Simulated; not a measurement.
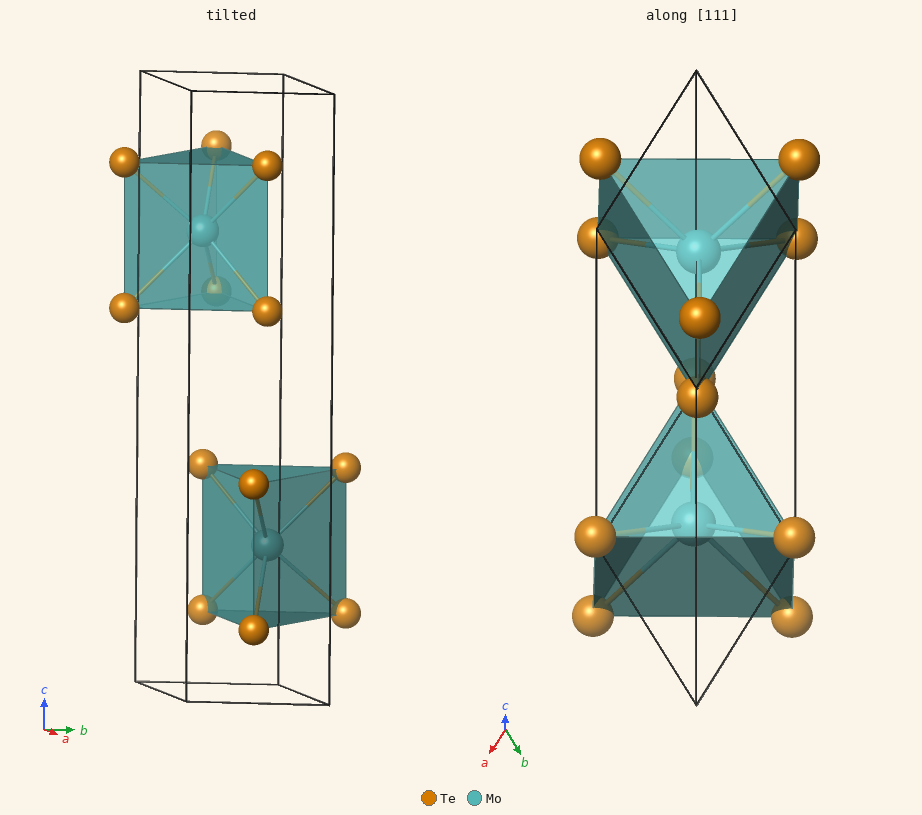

Drawn in the polyhedral manner and seen slightly off an axis and along [111]. One conventional unit cell is outlined, and atoms on its boundary appear in each equivalent place. Some neighbours outside the box are added.

Give a description of the structure.

Formula: Te2Mo. The structure has P-1 (No. 2) symmetry and a primitive triclinic lattice. The cell comprises 2 formula units: 4 Te, 2 Mo. The polyhedra are MoTe6 trigonal prisms; they share edges. Each Te has three Mo in a trigonal pyramidal arrangement. About every Mo there are six Te in a trigonal prismatic arrangement. The contacts within bonding distance build Te2Mo layers parallel to (001).

Source of the structure: a structure as deposited in the Crystallography Open Database. The cell was then strained or its atoms displaced on purpose. It was run through an electronic-structure code as a DFT input.

A run of the PBE single point behind this (6 atoms in its input) needed 29 s on 2 threads of Arm Neoverse V2, with a peak memory of 0.76 GiB. The host was shared with other jobs. The program was a development build.
